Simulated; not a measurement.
**Geometry relaxation of TiRh**

System: TiRh (P4/mmm, 2 atoms in the cell).
Method: DFT PBEsol, scalar-relativistic, plane waves, PAW, no spin polarisation.

The structure derives from an entry of the Crystallography Open Database. It belongs to a series of runs on one base structure; here: volume × 0.88, shape and atoms relaxed. Figures and captions count atoms from 1; the log counts them from 0 in places.

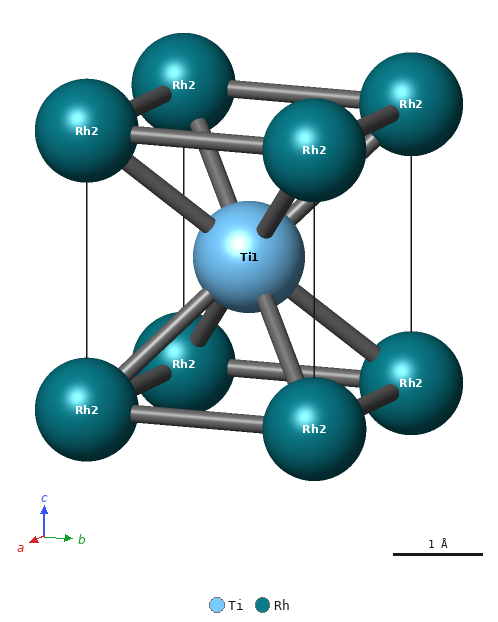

The input geometry (ball-and-stick view of the cell of the calculation, seen slightly off an axis; atoms are numbered from 1 in the order of the input). An atom can appear more than once, as a periodic image. Near neighbours in the periodic cell (some may lie outside the picture): Ti has 8 Rh at 2.56 Å and 4 Ti at 2.80 Å; Rh has 4 Rh at 2.80 Å and 8 Ti at 2.56 Å.

### Results in brief

| quantity | value |
| --- | --- |
| outcome | converged |
| space group (tolerance 0.01 Å) | P4/mmm (123) |
| electrons treated | 29 |
| free energy | −8813.8004 eV |
| Fermi energy | 22.208 eV |
| gap on the k-point mesh | none (metallic) |
| pressure | 35.42 GPa |
| final volume | 25.40 Å³ |
| largest force (length of the vector) at the end | under 0.001 eV/Å |
| final cell | a = 2.804 Å, b = 2.804 Å, c = 3.230 Å, α = 90.00°, β = 90.00°, γ = 90.00° |
| hardware | 1 thread of Arm Neoverse V2, 24 GiB of memory available, shared host |
| wall time | 15 s |
| peak memory | 0.38 GiB |

### Remarks

The cell is under a pressure of 35 GPa at this level, so it is not at its volume of zero pressure.

### The input
```yaml
crystal:
  lattice:
    - [2.804274702, 0.0, 0.0]
    - [0.0, 2.804274702, 0.0]
    - [0.0, 0.0, 3.2296194143]
  atoms:
    - { symbol: Ti, position: [0.5, 0.5, 0.5] }
    - { symbol: Rh, position: [0.0, 0.0, 0.0] }
basis:
  ecutwfc: 420
kpoints:
  mp_grid: { grid: [14, 14, 12] }
hamiltonian:
  xc: pbesol
scf:
  occupations: { method: gaussian, width: 0.1 }
output:
  forces: true
  stress: true
  eigenvalues: true
  write_density: true
  write_potential: true
  elf: true
  volumetric_format: npy
relax:
  adjacent_minimum: "off"
  f_tol: 0.01
  max_steps: 30
  cell: { stress_tol: 0.1, fix: [volume] }
```

Command:
```bash
dft run input.yaml --threads 1 --pin off --max-ram 2560MiB --backend cpu --events-out ev --progress --plain --runs-dir out
```

### What the program printed
```
Engine: dft, aarch64-unknown-linux-gnu
Pseudopotentials: kind: paw
Pseudopotential: Ti, paw, valence charge 12, recommended cutoff 420 eV (normal), Ti.paw
Pseudopotential: Rh, paw, valence charge 17, recommended cutoff 420 eV (normal), Rh.paw
Functional definition: PBEsol
  exchange = pbesol_x
  correlation = pbesol_c
Crystal: 2 atoms, lattice volume = 25.398 Å³
Basis set: ecut = 420 eV, 495 PW (Γ), exchange–correlation on 40×40×48 points (8 copies of the dense FFT grid, shifted against one another)
Bands: 19, of which v1, the nominal top of the filled ones, is band 15 counted from 1 (14 counted from 0)
Symmetry: 16 space group operations
Space group: P4/mmm (ITA 123), of the structure as read, at distance tolerance 2.9e-5 Å
k-points: 252 of 2352
Non-local potential: Ti, projectors of the file, l = 0: 3, l = 1: 2, l = 2: 3, l = 3: 1
Non-local potential: Rh, projectors of the file, l = 0: 3, l = 1: 2, l = 2: 2, l = 3: 1
PAW form: soft (Blöchl's): semilocal exchange-correlation on the pseudo side does not see the compensation charge
PAW frozen core: Ti, regenerated for the run's functional, and the local potential with it (the file was generated under x = pbe(κ = 0.804, μ = 0.2195149727645171), c = pbe(β = 0.06672455060314922))
PAW frozen core: Rh, regenerated for the run's functional, and the local potential with it (the file was generated under x = pbe(κ = 0.804, μ = 0.2195149727645171), c = pbe(β = 0.06672455060314922))
PAW one-centre angular grid: Ti, 590 points (default); XC on 64 Gauss nodes
PAW one-centre angular grid: Rh, 590 points (default); XC on 64 Gauss nodes
Initial density: superposition of atomic densities (neutral atoms: chi_scale 0, normalization atom), corrected by the library's trained network
Initial wavefunctions: pseudopotential atomic-orbital guess
Functional: x = pbesol(κ = 0.804, μ = 0.12345679012345678), c = pbesol(β = 0.046)
SCF iter   1: F=—  HF=-8813.812017 eV  |F-HF|=—  |Δ(HF+E_count)|=         —  Δρ=1.44e-2  dr2=4.82e-2  ethr=1.77e-3  ⟨swp⟩=4.2  Hψ=18681  notcnv=0
preconditioner: auto → none  [metal: Δε(μ)=0.004 eV  Ē_g=5.644 eV  σ=0.100 eV  W_gap=0.02  n_scr=6 (ndim 8)  ℏωp=26.6 eV  f_vac=0.000  D(μ)=2.53/eV (n_scr^D=28)  sad-step TF]
SCF iter   2: F=—  HF=-8813.803129 eV  |F-HF|=—  |Δ(HF+E_count)|=   8.89e-3  Δρ=6.83e-3  dr2=1.24e-2  ethr=1.66e-4  ⟨swp⟩=2.0  Hψ=7777  notcnv=0  defer=57
SCF iter   3: F=—  HF=-8813.800386 eV  |F-HF|=—  |Δ(HF+E_count)|=   2.74e-3  Δρ=8.70e-4  dr2=1.70e-4  ethr=4.27e-5  ⟨swp⟩=2.0  Hψ=6207  notcnv=0  defer=57
SCF iter   4: F=—  HF=-8813.800400 eV  |F-HF|=—  |Δ(HF+E_count)|=   1.39e-5  Δρ=2.68e-4  dr2=1.44e-5  ethr=5.86e-7  ⟨swp⟩=2.4  Hψ=7215  notcnv=0  defer=57
SCF iter   5: F=—  HF=-8813.800362 eV  |F-HF|=—  |Δ(HF+E_count)|=   3.79e-5  Δρ=3.99e-5  dr2=3.36e-7  ethr=4.98e-8  ⟨swp⟩=2.7  Hψ=7911  notcnv=0  defer=57
SCF iter   6: F=-8813.800362 eV  HF=-8813.800362 eV  |F-HF|=1.23e-9  |Δ(HF+E_count)|=   4.11e-8  Δρ=3.28e-6  dr2=1.50e-9  ethr=3.45e-10  ⟨swp⟩=7.8  Hψ=26946  notcnv=0
SCF 1 converged in 6 iterations: F = -8813.800362 eV  dr2 = 1.50e-9
  greatest PAW one-centre occupation: 1.000 electrons in one spin orbital (limit 2), on the Rh atom at site 1 (counted from 0), in its partial waves of l = 0
relax step   1: F+E_penalty+E_count = -8813.80036199 eV  Δ(F+E_penalty+E_count) = +0.000e0 eV  max|allowed force component| = 4.930e-30 eV/Å  Δτ_max = 0.0000 Å  P = +35.424 GPa  Ω = 25.398 Å³  fix = [volume]  reactions: volume +35.424 GPa  (6 SCF iters, dr2 threshold 1.00e-7 eV, accepted)
Initial density: handed on by an earlier stage of this run
Initial wavefunctions: pseudopotential atomic-orbital guess (no wavefunctions were taken with the density)
iter 1 solved again at ethr=3.08e-9 eV; its pass at ethr=3.10e-3 eV (dr2=8.94e-7 eV) is discarded
SCF iter   1: F=—  HF=-8813.800393 eV  |F-HF|=—  |Δ(HF+E_count)|=         —  Δρ=3.25e-6  dr2=1.37e-9  ethr=3.08e-9  ⟨swp⟩=4.0  Hψ=34665  notcnv=0
preconditioner: auto → none  [metal: Δε(μ)=0.004 eV  Ē_g=5.622 eV  σ=0.100 eV  W_gap=0.02  n_scr=6 (ndim 8)  ℏωp=26.6 eV  f_vac=0.000  D(μ)=2.52/eV (n_scr^D=28)]
SCF iter   2: F=—  HF=-8813.800362 eV  |F-HF|=—  |Δ(HF+E_count)|=   3.12e-5  Δρ=1.35e-6  dr2=2.21e-10  ethr=4.73e-12  ⟨swp⟩=2.1  Hψ=8569  notcnv=0
iter 3 did not close the SCF: its close was put off for the readings that it lacked (scf_convergence_deferred on its scf_iter line)
SCF iter   3: F=-8813.800362 eV  HF=-8813.800362 eV  |F-HF|=2.91e-11  |Δ(HF+E_count)|=  3.64e-11  Δρ=5.14e-7  dr2=4.42e-11  ethr=1.00e-12  ⟨swp⟩=1.1  Hψ=4810  notcnv=0
iter 4 did not close the SCF: its close was put off for the readings that it lacked (scf_convergence_deferred on its scf_iter line)
SCF iter   4: F=-8813.800362 eV  HF=-8813.800362 eV  |F-HF|=1.82e-12  |Δ(HF+E_count)|=  7.28e-12  Δρ=4.68e-8  dr2=2.92e-13  ethr=1.00e-12  ⟨swp⟩=1.0  Hψ=4788  notcnv=0
iter 5 did not close the SCF: its close was put off for the readings that it lacked (scf_convergence_deferred on its scf_iter line)
SCF iter   5: F=-8813.800362 eV  HF=-8813.800362 eV  |F-HF|=0.00e0  |Δ(HF+E_count)|=  3.64e-12  Δρ=1.27e-8  dr2=4.20e-14  ethr=1.00e-12  ⟨swp⟩=1.0  Hψ=4788  notcnv=0
iter 6 did not close the SCF: its close was put off for the readings that it lacked (scf_convergence_deferred on its scf_iter line)
SCF iter   6: F=-8813.800362 eV  HF=-8813.800362 eV  |F-HF|=1.82e-12  |Δ(HF+E_count)|=  1.82e-12  Δρ=1.70e-9  dr2=2.17e-16  ethr=1.00e-12  ⟨swp⟩=1.0  Hψ=4788  notcnv=0
SCF iter   7: F=-8813.800362 eV  HF=-8813.800362 eV  |F-HF|=1.82e-12  |Δ(HF+E_count)|=  1.82e-12  Δρ=6.54e-10  dr2=8.72e-17  ethr=1.00e-12  ⟨swp⟩=2.0  Hψ=12489  notcnv=0
SCF 2 converged in 7 iterations: F = -8813.800362 eV  dr2 = 8.72e-17
relax step   2: F+E_penalty+E_count = -8813.80036199 eV  Δ(F+E_penalty+E_count) = -6.603e-10 eV  max|allowed force component| = 2.071e-29 eV/Å  Δτ_max = 0.0000 Å  P = +35.424 GPa  Ω = 25.398 Å³  fix = [volume]  reactions: volume +35.424 GPa  stress off target by 2.10e-5 GPa on what of the cell is left free  SCF on the basis re-selected at this cell (its energy is not comparable with the rows above)  (7 SCF iters)
```

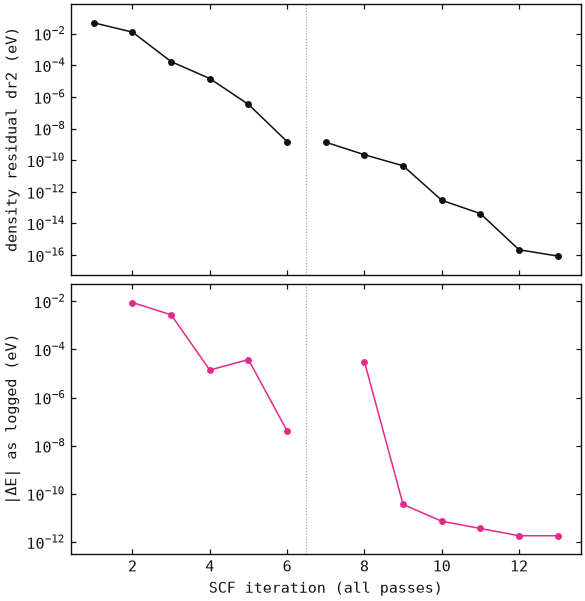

Convergence of the self-consistent field: density residual dr2 and size of the energy change against the SCF iteration. The dotted lines part the SCF passes of the relaxation: geometry steps, rejected trials and re-solves on a re-selected basis. The passes take 6 and 7 iterations.

```
basis re-selected at this cell: Δ(F+E_penalty+E_count) = -6.603e-10 eV, ΔP = -0.000 GPa vs the last step (what re-selecting the basis moved, of the pressure what is left beyond the Pulay correction that the steps carried, after the strain that the cell walked since its last selection, with what the two solves' SCF thresholds leave and, on support functions, any second-order correction that the steps lacked; it is no measure of the basis error at this ecutwfc). This SCF's stress stands 2.10e-5 GPa from its target on what of the cell is left free (relax.cell.stress_tol is 1.00e-1 GPa) and its largest allowed force component is 2.07e-29 eV/Å (relax.f_tol is 1.00e-2 eV/Å): within both
SCF converged after 7 iterations
Free energy (F): -8813.800362 eV
Harris-Foulkes:  -8813.800362 eV  (|F-HF|=1.82e-12)
Internal energy: -8813.787753 eV  (E = F + TS)
E sigma→0 (E₀):  -8813.794058 eV
Entropy (-TS):   -0.012609 eV (-6.304 meV/atom)
Fermi energy:    22.207846 eV
--- Per-component energies (eV) ---
  E_band       = -157.838095
  E_kinetic    = 857.343098
  E_local      = -2186.330605  (includes V_loc(G=0)·N_el)
  E_nonlocal   = 365.412341
  E_hartree    = 827.507211
  E_xc         = -322.060736
  E_vxc        = -405.809052  (∫ρ·V_xc dr)
  E_paw        = -4547.170799  (= ΣΔE_a)
  E_vpaw       = -443.469278  (= ΣTr[D̂ρ^β])
  E_aug_tail   = 0.000977  (compensation charges beyond the density's cutoff)
  E_ewald      = -3808.904825
  E_core_change = 0.415584  (= ΣΔE_core)
  E_smearing   = -0.012609  (= −TS)
  E_closure    = 0.000000  (closes the sum)
  Σ components = -8813.800362   (vs F -8813.800362, Δ=0.00e0)
--- Forces (eV/Å), atoms counted from 1 ---
  atom   1  Ti     0.00000000    -0.00000000     0.00000000
  atom   2  Rh    -0.00000000    -0.00000000     0.00000000
  max |Σ_I F_I| component: 4.06e-29 eV/Å
--- Stress (GPa, compression-positive) ---
       35.424113       0.000000       0.000000
        0.000000      35.424113       0.000000
        0.000000       0.000000      35.424144
  P = ⅓ Tr σ = 35.4241 GPa (354.241 kbar)
--- Band table (eV; the first three rows and the last of 252) ---
  k-point 0: bands = ["-56.9539", "-34.6593", "-24.9032", "-24.7871", "-24.7871", "-10.9881", "-10.7835", "-10.7835", "14.0812", "15.7367", "15.9398", "19.2728", "19.2728", "20.3149", "22.4435", "23.8085", "25.4330", "25.5988", "25.5988"]
  k-point 1: bands = ["-56.9537", "-34.6594", "-24.9049", "-24.7865", "-24.7865", "-11.0019", "-10.7844", "-10.7844", "14.2118", "15.8290", "15.9926", "19.2907", "19.2907", "20.3420", "22.3236", "23.7754", "25.3846", "25.4024", "25.4024"]
  k-point 2: bands = ["-56.9529", "-34.6598", "-24.9096", "-24.7849", "-24.7849", "-11.0394", "-10.7869", "-10.7869", "14.5868", "16.0964", "16.1455", "19.3438", "19.3438", "20.4184", "21.9923", "23.6564", "24.9120", "24.9120", "25.2506"]
  k-point 251: bands = ["-56.9036", "-34.5155", "-25.0203", "-25.0203", "-24.8984", "-11.2736", "-11.2736", "-11.0674", "17.0703", "17.7516", "17.7516", "19.6155", "20.3853", "20.3853", "21.0171", "22.0242", "24.9266", "25.8918", "32.4883"]
--- Relaxed structure (1 steps of the walk, 1 accepted, 1 SCFs on fresh bases) ---
  F+E_penalty+E_count = -8813.80036199 eV   max|allowed force component| = 2.071e-29 eV/Å   (the final SCF, on the basis selected at the relaxed cell)
  cell:  # Å, volume = 25.3976 Å³
    - [2.804274702, 0.0, 0.0]
    - [0.0, 2.804274702, 0.0]
    - [0.0, 0.0, 3.2296194143]
  atoms:
    - { symbol: Ti, position: [0.5, 0.5, 0.5] }
    - { symbol: Rh, position: [0.0, 0.0, 0.0] }
```

### Trajectory as extended XYZ (Å, eV, eV/Å), 2 frames, from step=1 to step=2
```
2
Lattice="2.8043 0.0000 0.0000 0.0000 2.8043 0.0000 0.0000 0.0000 3.2296" Properties=species:S:1:pos:R:3:forces:R:3 step=1 energy=-8813.80036 pressure_GPa=35.42
Ti    1.4021    1.4021    1.6148    0.0000   0.0000   0.0000
Rh    0.0000    0.0000    0.0000    0.0000   0.0000   0.0000
2
Lattice="2.8043 0.0000 0.0000 0.0000 2.8043 0.0000 0.0000 0.0000 3.2296" Properties=species:S:1:pos:R:3:forces:R:3 step=2 energy=-8813.80036 pressure_GPa=35.42
Ti    1.4021    1.4021    1.6148    0.0000   0.0000   0.0000
Rh    0.0000    0.0000    0.0000    0.0000   0.0000   0.0000
```

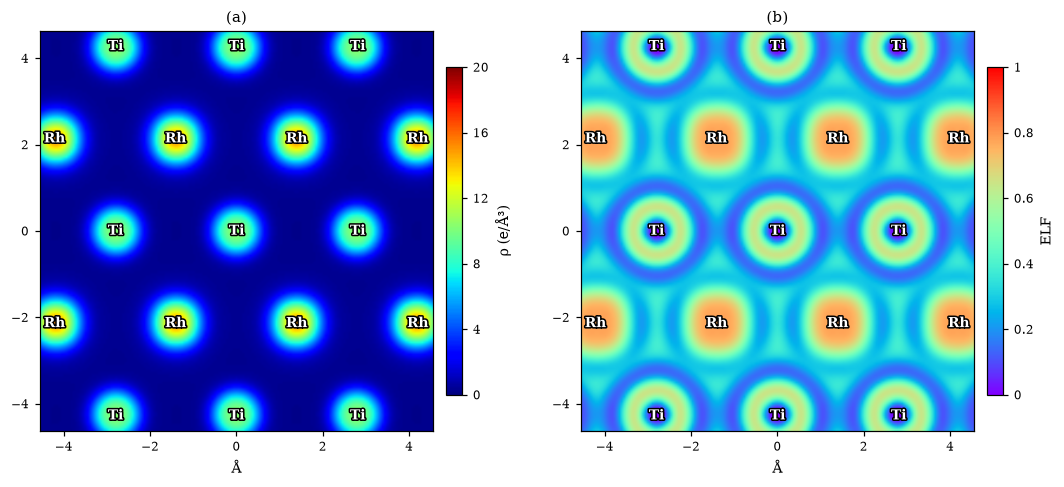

(a) valence electron density; (b) ELF on the (101̄) plane of the conventional cell. The section cuts through Ti and Rh sites. Ti–Rh (2.56 Å): ρ is about 0.39 e/Å³ halfway; the ELF is about 0.25 at the midpoint (no shared electron pair). Ti–Ti (2.80 Å): ρ at the midpoint is about 0.23 e/Å³; the ELF is about 0.20 at the midpoint (no localised pair between them). Rh–Rh (2.80 Å): ρ is about 0.36 e/Å³ halfway; the ELF is about 0.35 at the midpoint; no localised pair between them. Away from the nuclei the density in this plane falls to 0.23 e/Å³ at its lowest. The strong features right at Ti and Rh lie inside the PAW spheres (semicore, d or f shells) and say nothing about bonding. In a PAW calculation such maps are meaningful between the atoms, not at the nuclei.
